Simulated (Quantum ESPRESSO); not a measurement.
# In2Te3 (Imm2) in Quantum ESPRESSO: reference runs

How does In2Te3 come out in PBEsol? The cell is run as given.

All numbers are computed with Quantum ESPRESSO 7.5; they aren't measurements. Logs are shortened: lines on timing, memory, paths and dates and some standing lists are left out, and cuts for length are marked.

### 1 The crystal as given

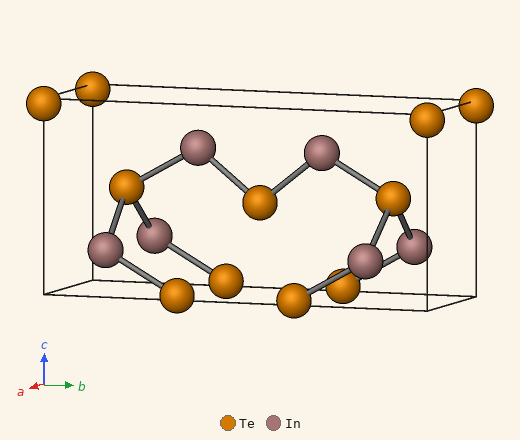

The structure, seen slightly off an axis (tellurium orange, indium brown).

The cell is a database's computed one.

### 2 Single point, PBEsol

The input, pw.in:

```
&CONTROL
  calculation = 'scf'
  prefix = 'pwscf'
  outdir = './tmp'
  pseudo_dir = './pseudo'
  tprnfor = .true.
  tstress = .true.
  disk_io = 'low'
/
&SYSTEM
  ibrav = 0
  celldm(1) = 8
  nat = 5
  ntyp = 2
  ecutwfc = 56
  ecutrho = 448
  nbnd = 31
  occupations = 'smearing'
  smearing = 'fd'
  degauss = 0.00367493
/
&ELECTRONS
  conv_thr = 1d-09
  electron_maxstep = 120
  mixing_beta = 0.5
/
ATOMIC_SPECIES
Te   127.6000 te_pbesol_v1.uspp.F.UPF
In   114.8180 in_pbesol_v1.4.uspp.F.UPF
CELL_PARAMETERS alat
 -0.5284362813410   1.5842481395683   0.7616442672857
  0.5284362813410  -1.5842481395683   0.7616442672857
  0.5284362813410   1.5842481395683  -0.7616442672857
ATOMIC_POSITIONS crystal
Te     0.3709840000    0.0234335000    0.3475505000
Te     0.9731835000    0.9731835000    0.0000000000
Te     0.6758830000    0.0234335000    0.6524495000
In     0.0787470000    0.2400540000    0.8386930000
In     0.4013610000    0.2400540000    0.1613070000
K_POINTS automatic
7 7 7 0 0 0
```

The input, pp_density.in:

```
&INPUTPP
  prefix = 'pwscf'
  outdir = './tmp'
  filplot = 'density.dat'
  plot_num = 0
/
&PLOT
  nfile = 1
  filepp(1) = 'density.dat'
  iflag = 3
  output_format = 6
  fileout = 'density.cube'
/
```

The input, pp_potential.in:

```
&INPUTPP
  prefix = 'pwscf'
  outdir = './tmp'
  filplot = 'potential.dat'
  plot_num = 11
/
&PLOT
  nfile = 1
  filepp(1) = 'potential.dat'
  iflag = 3
  output_format = 6
  fileout = 'potential.cube'
/
```

Potentials or basis: GBRV 1.5 PBEsol.

Launch:

```sh
$ OMP_NUM_THREADS=1 mpirun -n 2 pw.x -nk 2 -in pw.in > pw.out
$ OMP_NUM_THREADS=1 mpirun -n 1 pp.x -in pp_density.in > pp_density.out
$ OMP_NUM_THREADS=1 mpirun -n 1 pp.x -in pp_potential.in > pp_potential.out
```

pw.out:

```text
This program is part of the open-source Quantum ESPRESSO suite
     for quantum simulation of materials; please cite
[... 13 lines left out ...]
     --------------------
     sticks:   dense  smooth     PW     G-vecs:    dense   smooth      PW
     Sum        5811    2887    861               209097    73813   11969

     Using Slab Decomposition

     bravais-lattice index     =            0
     lattice parameter (alat)  =       8.0000  a.u.
     unit-cell volume          =    1305.8640 (a.u.)^3
     number of atoms/cell      =            5
     number of atomic types    =            2
     number of electrons       =        44.00
     number of Kohn-Sham states=           31
     kinetic-energy cutoff     =      56.0000  Ry
     charge density cutoff     =     448.0000  Ry
     scf convergence threshold =      1.0E-09
     mixing beta               =       0.5000
     number of iterations used =            8  plain     mixing
     Exchange-correlation= SLA  PW   PSX  PSC
                           (   1   4  10   8   0   0   0)

     celldm(1)=   8.000000  celldm(2)=   0.000000  celldm(3)=   0.000000
     celldm(4)=   0.000000  celldm(5)=   0.000000  celldm(6)=   0.000000

     crystal axes: (cart. coord. in units of alat)
               a(1) = (  -0.528436   1.584248   0.761644 )
               a(2) = (   0.528436  -1.584248   0.761644 )
               a(3) = (   0.528436   1.584248  -0.761644 )

     reciprocal axes: (cart. coord. in units 2 pi/alat)
               b(1) = ( -0.000000  0.315607  0.656474 )
               b(2) = (  0.946188  0.000000  0.656474 )
               b(3) = (  0.946188  0.315607  0.000000 )

     PseudoPot. # 1 for Te read from file:
     te_pbesol_v1.uspp.F.UPF
     Pseudo is Ultrasoft + core correction, Zval =  6.0
     Generated by new atomic code, or converted to UPF format
     Using radial grid of  891 points,  5 beta functions with:
                l(1) =   0
                l(2) =   0
                l(3) =   1
                l(4) =   1
                l(5) =   2
     Q(r) pseudized with  6 coefficients,  rinner =    1.800   1.800   1.800
                                                       1.800   1.800

     PseudoPot. # 2 for In read from file:
     in_pbesol_v1.4.uspp.F.UPF
     Pseudo is Ultrasoft + core correction, Zval = 13.0
     Generated by new atomic code, or converted to UPF format
     Using radial grid of  889 points,  6 beta functions with:
                l(1) =   0
                l(2) =   0
                l(3) =   1
                l(4) =   1
                l(5) =   2
                l(6) =   2
     Q(r) pseudized with  6 coefficients,  rinner =    1.400   1.400   1.400
                                                       1.400   1.400

     atomic species   valence    mass     pseudopotential
     Te                6.00   127.60000     Te( 1.00)
     In               13.00   114.81800     In( 1.00)

      4 Sym. Ops. (no inversion) found

   Cartesian axes

     site n.     atom                  positions (alat units)
         1        Te     tau(   1) = (   0.0000000   1.1012125   0.0356960  )
         2        Te     tau(   2) = (   0.0000000   0.0000000   1.4824393  )
         3        Te     tau(   3) = (  -0.0000000   2.0672838   0.0356960  )
         4        In     tau(   4) = (   0.5284363   1.0731475  -0.3959728  )
         5        In     tau(   5) = (   0.0000000   0.5111006   0.3656715  )

     number of k points=    64  Fermi-Dirac smearing, width (Ry)=  0.0037
                       cart. coord. in units 2pi/alat
        k(    1) = (   0.0000000   0.0000000   0.0000000), wk =   0.0058309
        k(    2) = (   0.1351697   0.0450867   0.0000000), wk =   0.0233236
        k(    3) = (   0.2703394   0.0901735   0.0000000), wk =   0.0233236
        k(    4) = (   0.4055091   0.1352602   0.0000000), wk =   0.0233236
        k(    5) = (   0.1351697   0.0000000   0.0937821), wk =   0.0233236
        k(    6) = (   0.2703394   0.0450867   0.0937821), wk =   0.0466472
[... 56 lines left out ...]
        k(   63) = (  -0.0000000   0.2705204  -0.0000000), wk =   0.0116618
        k(   64) = (  -0.8110182  -0.0000000  -0.0000000), wk =   0.0116618

     Dense  grid:   209097 G-vectors     FFT dimensions: ( 100, 100, 100)

     Smooth grid:    73813 G-vectors     FFT dimensions: (  72,  72,  72)

     Initial potential from superposition of free atoms

     starting charge      40.9994, renormalised to      44.0000
     Starting wfcs are   30 randomized atomic wfcs +    1 random wfcs

     Self-consistent Calculation

     iteration #  1     ecut=    56.00 Ry     beta= 0.50
     Davidson diagonalization with overlap
     ethr =  1.00E-02,  avg # of iterations =  6.2

     total energy              =    -344.79552198 Ry
     estimated scf accuracy    <       2.90839384 Ry

     iteration #  2     ecut=    56.00 Ry     beta= 0.50
     Davidson diagonalization with overlap
     ethr =  6.61E-03,  avg # of iterations =  2.0

     total energy              =    -345.66671035 Ry
     estimated scf accuracy    <       0.41751245 Ry

     iteration #  3     ecut=    56.00 Ry     beta= 0.50
     Davidson diagonalization with overlap
     ethr =  9.49E-04,  avg # of iterations =  2.0

     total energy              =    -345.75936514 Ry
     estimated scf accuracy    <       0.02577558 Ry

     iteration #  4     ecut=    56.00 Ry     beta= 0.50
     Davidson diagonalization with overlap
     ethr =  5.86E-05,  avg # of iterations =  6.0

     total energy              =    -345.76366861 Ry
     estimated scf accuracy    <       0.00360371 Ry

     iteration #  5     ecut=    56.00 Ry     beta= 0.50
     Davidson diagonalization with overlap
     ethr =  8.19E-06,  avg # of iterations =  4.8
[... 22 lines left out ...]
     total energy              =    -345.76414758 Ry
     estimated scf accuracy    <       0.00000025 Ry

     iteration #  9     ecut=    56.00 Ry     beta= 0.50
     Davidson diagonalization with overlap
     ethr =  5.67E-10,  avg # of iterations =  3.5

     total energy              =    -345.76414765 Ry
     estimated scf accuracy    <       0.00000002 Ry

     iteration # 10     ecut=    56.00 Ry     beta= 0.50
     Davidson diagonalization with overlap
     ethr =  4.94E-11,  avg # of iterations =  3.2

     total energy              =    -345.76414766 Ry
     estimated scf accuracy    <          3.8E-09 Ry

     iteration # 11     ecut=    56.00 Ry     beta= 0.50
     Davidson diagonalization with overlap
     ethr =  8.74E-12,  avg # of iterations =  2.0

     End of self-consistent calculation

          k = 0.0000 0.0000 0.0000 (  9251 PWs)   bands (ev):

   -10.1551 -10.1548 -10.0866 -10.0848 -10.0818 -10.0659 -10.0294 -10.0266
   -10.0052 -10.0043  -7.1403  -6.1317  -5.5180  -1.2821   0.2519   1.0318
     1.4932   2.4874   3.0226   4.0060   4.0064   4.7076   4.7970   6.3681
     7.4683   8.1579   8.1806   8.2935   9.6458   9.7277  10.6186

          k = 0.1352 0.0451 0.0000 (  9255 PWs)   bands (ev):

   -10.1580 -10.1549 -10.0963 -10.0814 -10.0783 -10.0661 -10.0291 -10.0254
   -10.0075 -10.0049  -7.0300  -6.0937  -5.5176  -1.2786   0.1749   1.1547
     1.6175   2.0452   2.4894   3.7473   3.7994   4.1631   5.6235   6.8820
     7.6853   8.0730   8.1795   8.3471   9.0235   9.5467  10.6147

          k = 0.2703 0.0902 0.0000 (  9247 PWs)   bands (ev):

   -10.1642 -10.1591 -10.1145 -10.0755 -10.0735 -10.0617 -10.0273 -10.0240
   -10.0107 -10.0065  -6.7312  -6.0222  -5.5422  -1.2952  -0.1941   1.4195
     1.5415   1.8733   2.1387   3.1157   3.2838   3.7103   6.0945   6.6450
     7.2516   7.5642   8.5453   8.9036   9.3016   9.6954  10.3361

          k = 0.4055 0.1353 0.0000 (  9235 PWs)   bands (ev):

   -10.1702 -10.1656 -10.1257 -10.0730 -10.0712 -10.0538 -10.0254 -10.0245
   -10.0115 -10.0072  -6.3491  -6.0562  -5.6024  -1.2847  -0.7049   1.4397
     1.6783   2.0116   2.3893   2.5781   2.9783   3.2986   5.6457   6.4098
     6.6186   7.5478   8.5728   8.6886   9.2347   9.9227  10.7050

          k = 0.1352 0.0000 0.0938 (  9255 PWs)   bands (ev):
[... 307 lines left out ...]
          k =-0.5407-0.0902-0.0000 (  9260 PWs)   bands (ev):

   -10.1726 -10.1611 -10.1299 -10.0721 -10.0711 -10.0529 -10.0271 -10.0227
   -10.0122 -10.0066  -6.2661  -6.1103  -5.6550  -1.1654  -0.8060   1.3442
     1.8080   2.1072   2.4248   2.5290   3.0483   3.2725   5.5286   6.2712
     6.4854   7.2351   8.2201   9.2214   9.5605  10.1857  10.8066

          k =-0.4055-0.0451-0.0000 (  9261 PWs)   bands (ev):

   -10.1701 -10.1667 -10.1230 -10.0736 -10.0716 -10.0545 -10.0258 -10.0239
   -10.0118 -10.0072  -6.4016  -6.0140  -5.5752  -1.3244  -0.6742   1.4855
     1.5826   2.0187   2.2102   2.4854   3.0750   3.5064   5.8781   6.2720
     6.7532   7.3182   8.3415   9.0033   9.4005  10.0772  10.5484

          k =-0.2703-0.0000-0.0000 (  9246 PWs)   bands (ev):

   -10.1629 -10.1612 -10.1107 -10.0772 -10.0743 -10.0621 -10.0259 -10.0252
   -10.0101 -10.0073  -6.7649  -5.9968  -5.5093  -1.3409  -0.1578   1.3442
     1.5669   1.7994   2.0098   3.1294   3.4021   3.8354   6.0595   6.7019
     7.5443   7.6346   8.5106   8.8724   9.0447   9.7267  10.3604

          k =-0.0000 0.0000 0.3751 (  9246 PWs)   bands (ev):

   -10.1654 -10.1218 -10.1174 -10.0789 -10.0778 -10.0756 -10.0311 -10.0221
   -10.0077 -10.0001  -6.6095  -6.5915  -5.7901  -0.7694  -0.4495   1.7189
     2.6256   2.6276   2.9996   3.2332   3.2684   4.4945   5.1748   5.7244
     6.8123   8.3339   8.4846   8.6393   9.1814   9.9031  10.0920

          k =-0.0000-0.0451 0.4689 (  9218 PWs)   bands (ev):

   -10.1669 -10.1350 -10.1029 -10.0825 -10.0760 -10.0713 -10.0331 -10.0208
   -10.0092  -9.9991  -6.7542  -6.4625  -5.7742  -0.7573  -0.3371   1.7714
     2.3483   2.4372   3.0846   3.1668   3.5010   4.6148   5.2763   5.5353
     6.5778   8.1785   8.2541   8.7829   9.3235   9.9048  10.0744

          k = 0.1352 0.0000 0.4689 (  9227 PWs)   bands (ev):

   -10.1658 -10.1355 -10.1162 -10.0781 -10.0735 -10.0713 -10.0315 -10.0203
   -10.0107 -10.0008  -6.6451  -6.4110  -5.7621  -0.7328  -0.4411   1.6493
     2.1795   2.4038   2.4969   3.1891   3.2896   4.2465   5.8300   5.8440
     7.0505   7.7846   8.2440   9.0752   9.2306   9.7739   9.9916

          k =-0.0000 0.2254-0.0938 (  9216 PWs)   bands (ev):

   -10.1662 -10.1444 -10.0921 -10.0849 -10.0756 -10.0679 -10.0342 -10.0207
   -10.0101  -9.9989  -6.9036  -6.3650  -5.6769  -0.9983   0.0002   1.8941
     2.2127   2.3264   2.5586   3.2538   3.5306   4.7136   5.5441   5.8274
     6.5215   8.1486   8.1656   8.6148   9.4691   9.5455  10.0072

          k =-0.8110-0.0451-0.0938 (  9221 PWs)   bands (ev):

   -10.1663 -10.1439 -10.1107 -10.0752 -10.0716 -10.0695 -10.0330 -10.0201
   -10.0117 -10.0003  -6.7575  -6.3484  -5.6921  -0.9411  -0.1101   1.8183
     2.0535   2.1756   2.6201   2.9424   3.2798   4.3259   5.8067   6.0151
     6.9679   7.5297   7.8608   9.1412   9.5297   9.7320  10.0021
[... 36 lines left out ...]
          k =-0.0000-0.0000 0.5627 (  9210 PWs)   bands (ev):

   -10.1680 -10.1429 -10.0936 -10.0847 -10.0741 -10.0681 -10.0349 -10.0199
   -10.0107  -9.9983  -6.8288  -6.4414  -5.7051  -0.9157  -0.0225   2.0017
     2.1226   2.2934   2.8890   3.2288   3.2958   4.7344   5.4772   5.6901
     6.3034   8.1116   8.1896   8.7298   9.4681   9.6581   9.8935

          k =-0.0000 0.2705-0.0000 (  9214 PWs)   bands (ev):

   -10.1675 -10.1464 -10.0895 -10.0856 -10.0739 -10.0669 -10.0353 -10.0200
   -10.0111  -9.9982  -6.8855  -6.4132  -5.6540  -1.0261   0.1602   1.9041
     2.2539   2.2955   2.6121   3.1323   3.3265   4.7748   5.5667   5.9383
     6.2853   8.1123   8.1947   8.5905   9.4598   9.5507   9.8257

          k =-0.8110-0.0000-0.0000 (  9220 PWs)   bands (ev):

   -10.1670 -10.1459 -10.1103 -10.0733 -10.0702 -10.0691 -10.0338 -10.0199
   -10.0123  -9.9999  -6.7675  -6.3658  -5.6628  -0.9905   0.0245   1.7876
     2.0358   2.2439   2.6915   2.9787   2.9949   4.3988   5.6914   6.1128
     6.9260   7.3766   7.6687   9.1502   9.5098   9.9681  10.1217

     the Fermi energy is     4.8779 ev

!    total energy              =    -345.76414766 Ry
     estimated scf accuracy    <          3.8E-11 Ry
     smearing contrib. (-TS)   =      -0.00008924 Ry
     internal energy E=F+TS    =    -345.76405842 Ry

     The total energy is F=E-TS. E is the sum of the following terms:
     one-electron contribution =    -156.53428776 Ry
     hartree contribution      =     102.37146826 Ry
     xc contribution           =    -117.65703674 Ry
     ewald contribution        =    -173.94420218 Ry

     convergence has been achieved in  11 iterations

     Forces acting on atoms (cartesian axes, Ry/au):

     atom    1 type  1   force =    -0.00000000   -0.00184554   -0.00122914
     atom    2 type  1   force =     0.00000000   -0.00000000    0.00290784
     atom    3 type  1   force =    -0.00000000    0.00184554   -0.00122914
     atom    4 type  2   force =    -0.00000000    0.00074012   -0.00022479
     atom    5 type  2   force =     0.00000000   -0.00074012   -0.00022479

     Total force =     0.004414     Total SCF correction =     0.000005

     Computing stress (Cartesian axis) and pressure

          total   stress  (Ry/bohr**3)                   (kbar)     P=      -18.96
  -0.00012827   0.00000000   0.00000000          -18.87        0.00        0.00
   0.00000000  -0.00012886  -0.00000000            0.00      -18.96       -0.00
   0.00000000   0.00000000  -0.00012960            0.00        0.00      -19.06

=------------------------------------------------------------------------------=
   JOB DONE.
=------------------------------------------------------------------------------=
```

Wall time 6.6 min (2 MPI ranks of Arm Neoverse V1, shared host); peak memory 1.2 GiB.

What came out:

| Property | Result |
| --- | --- |
| Free energy | -4704.3609 eV |
| Pressure | -1.9 GPa |
| Largest force | 0.075 eV/Å |
| Band gap on the k mesh | none (metal or under the smearing width) |

Forces on the atoms (eV/Å):
```
Te   0.000 -0.047 -0.032
Te   0.000  0.000  0.075
Te   0.000  0.047 -0.032
In   0.000  0.019 -0.006
In   0.000 -0.019 -0.006
```

Levels at points of the mesh, in eV from the Fermi level:
| k point | band 20 | band 21 | band 22 | band 23 | band 24 | band 25 |
| --- | --- | --- | --- | --- | --- | --- |
| (0.00, 0.00, 0.00) | -0.87 | -0.87 | -0.17 | -0.08 | 1.49 | 2.59 |

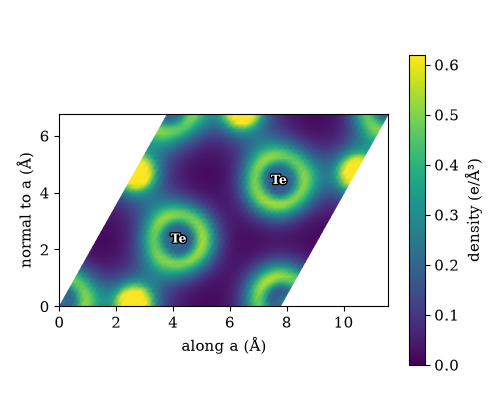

Electron density as the program wrote it (valence pseudo-density) in the ac plane at y = 0.023 (fractional), which holds Te.
